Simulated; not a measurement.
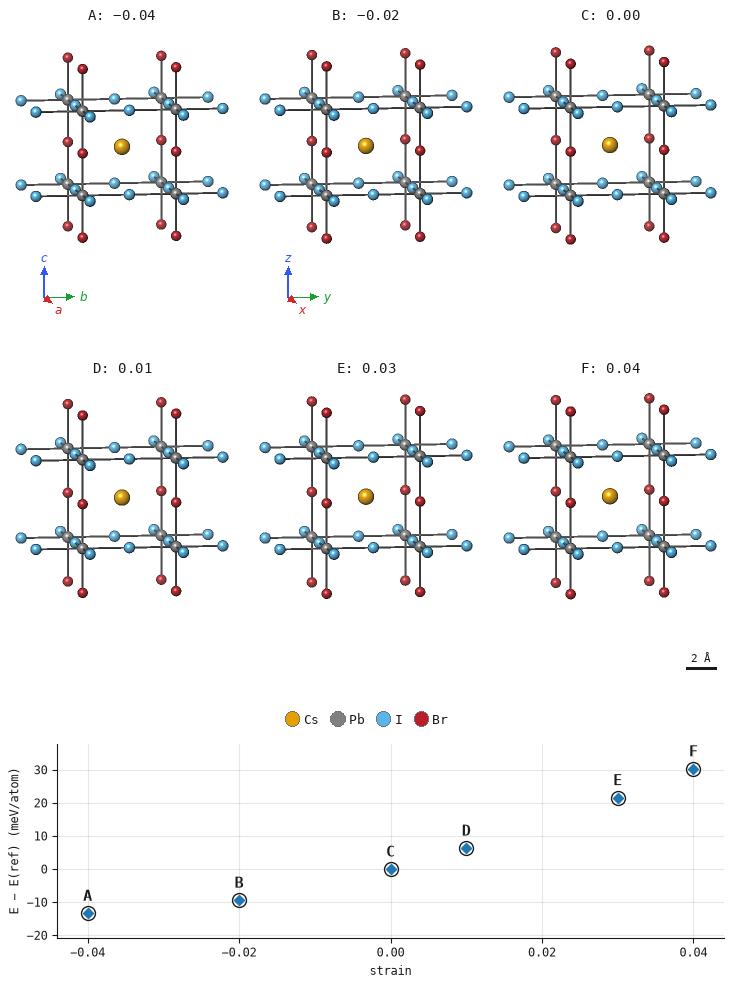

A scan of a crystal of CsPbI2Br (P4/mmm): the cell is strained along z alone, with the atoms kept at their fractional coordinates. x, y and z are the Cartesian axes of the input. The lettered frames are marked on the plot. Style: ball-and-stick. Shown: the cell of the calculation, along the a axis, with a slight tilt.

Level of theory: DFT LDA, scalar-relativistic, plane waves, PAW. (plane-wave cutoff 420 eV; k-point mesh 4 × 4 × 6; occupations gaussian; smearing width 0.05 eV; no spin polarisation). Energies (free energies at the smearing named) are counted from the cell as listed in its source, which wasn't relaxed.

What does the scan show?

Answer. The lowest computed point lies at the strain −0.04 (−13.3 meV/atom). The energy is still falling at the end of the range, so the minimum along this coordinate lies there or beyond. The end points stand at −13.3 meV/atom (−0.04) and 30.3 meV/atom (0.04). The unrelaxed reference is under a pressure of −1.7 GPa, which tilts the curve. The distortion keeps the space group P4/mmm. At the strain −0.04 the cell of the drawing goes c 5.962 → 5.724 Å.

Time and hardware: 6 of the runs behind this (LDA single point; inputs of 5 atoms) needed 24 to 27 s of wall time each (median 26 s), on one thread (processor not recorded). The program was a development build.
